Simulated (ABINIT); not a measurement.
The ABINIT input:

```
# Datasets: ground state, then fixed potential
ndtset 2

# Pseudopotentials
pp_dirpath "./"
pseudos "Hf.GGA_PBE-dft.xml"

# Structure
acell 3*1.0
rprim
     6.0408875026     0.0000000000     0.0000000000
    -3.0204437513     5.2315620387     0.0000000000
     0.0000000000     0.0000000000     9.5578567931
ntypat 1
znucl 72
natom 2
typat 1 1
xred
     0.6666666667     0.3333333333     0.7500000000
     0.3333333333     0.6666666667     0.2500000000

# Plane-wave basis
ecut 489.804952 eV
pawecutdg 36.0

# Exchange and correlation
ixc -497498
usekden 1
pawxcdev 0

# Bands and occupations
occopt 3
tsmear 0.05 eV

# SCF cycle
nstep 100

# Output
iomode 3
prtwf 0
prteig 0
prtebands 0
enunit 1
prtden1 1
prtkden1 1

# Dataset 1
kptopt1 1
ngkpt1 10 10 5
nshiftk1 1
shiftk1 0.0 0.0 0.0
nband1 32
tolvrs1 1.0e-7

# Dataset 2: bands along G-M-K-G-A-L-H-A
iscf2 -2
getden2 1
getkden2 1
nband2 38
nbdbuf2 4
tolwfr2 1.0e-11
kptopt2 -7
ndivsm2 8
prteig2 1
prtvol2 -3
kptbounds2
     0.0000000000     0.0000000000     0.0000000000
     0.5000000000     0.0000000000     0.0000000000
     0.3333333333     0.3333333333     0.0000000000
     0.0000000000     0.0000000000     0.0000000000
     0.0000000000     0.0000000000     0.5000000000
     0.5000000000     0.0000000000     0.5000000000
     0.3333333333     0.3333333333     0.5000000000
     0.0000000000     0.0000000000     0.5000000000
```

System: hcp Hf, space group P6_3/mmc, 2 atoms in the cell.

Method: r2SCAN, unnamed-code PAW PBE default generated set, frozen core, no spin polarisation, no spin-orbit coupling, 10×10×5 k mesh, 490 eV cutoff, Fermi-Dirac smearing of 0.05 eV (ABINIT).

What will the band structure look like? The path is Γ–M–K–Γ–A–L–H–A.

A metal: 4 bands cross the Fermi level along this path. Bands cross the Fermi level on Γ–M, K–Γ, Γ–A, A–L, L–H and H–A, and not on M–K. At Γ the nearest levels lie 3.85 eV below and 0.44 eV above the Fermi level.

The PAW data sets were made with another functional. Spin-orbit coupling is left out, which matters for Hf.

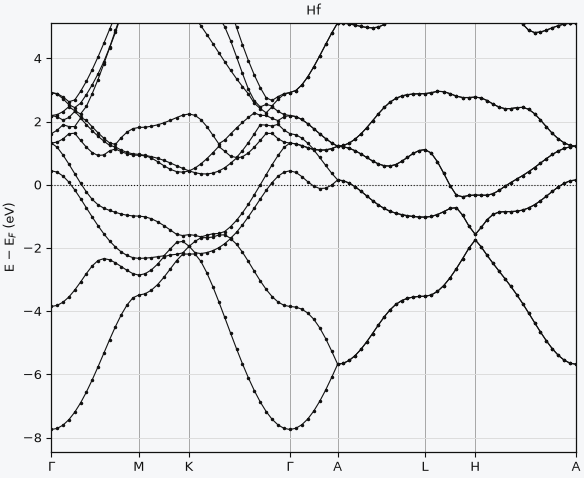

Band structure. Energies are counted from the Fermi level. The path runs straight from each named point to the next.

A run of the r2SCAN band structure behind this (2 atoms in its input) needed 3.5 min of wall time on 4 MPI ranks of Arm Neoverse V2. Launch command: `mpirun --bind-to none -np 4 abinit run.abi > log 2>&1`. The host was shared, so the time is rough.
